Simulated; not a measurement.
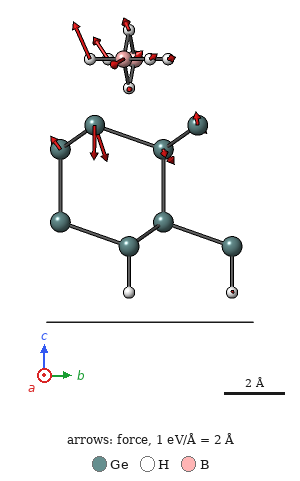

Starting geometry of a slab of composition Ge8BH5 (cut from the Fd-3m phase) with the computed forces as red arrows. The picture is a ball-and-stick view of the cell of the calculation, outlined in the plane, without the vacuum (origin shifted), seen along the a axis.

Case: 1 B2H6 a cell, flat, over a hollow Ge-Ge site. The slab is the (1 1 1) face of Ge with B2H6 on it. 8 atoms are held fixed.

Level of theory: DFT PBE+D3(BJ), scalar-relativistic, plane waves, PAW. (plane-wave cutoff 420 eV; k-point mesh 3 × 3 × 1; occupations gaussian; smearing width 0.1 eV; no spin polarisation; dipole correction; atoms relaxed in a fixed cell; force threshold 0.04 eV/Å; at most 100 steps)

### What follows when this structure is relaxed?

It isn't relaxed: the largest force vector, on an H atom, is 0.71 eV/Å. The final displacements have little in common with the starting forces (cosine between the two patterns 0.15). An H atom moves most: 2.06 Å at 48° to the normal (+c side). Largest moves by element: H 2.06 Å, B 1.48 Å, Ge 0.67 Å. The cell stays as it was. Near-neighbour distances that change, for instance: Ge–Ge 2.467 → 2.545 Å, Ge–Ge 2.467 → 2.522 Å, B–H 1.317 → 1.363 Å, Ge–Ge 2.466 → 2.502 Å. Bond angles that change, for instance: Ge–Ge–Ge 109.4° → 87.1°, Ge–Ge–Ge 109.4° → 89.8°, Ge–Ge–Ge 109.4° → 91.4°. Over 17 geometry steps the energy falls by 1.299 eV per cell of the calculation. Largest force component: 0.64 eV/Å at the start, 0.039 eV/Å at the end. Cost: 18 min on 4 threads of Arm Neoverse V1 (shared host), peak memory 4.1 GiB.

Limits of the set-up: the periodic images lie only 8.1 Å apart, so the values are limited by the cell's size.
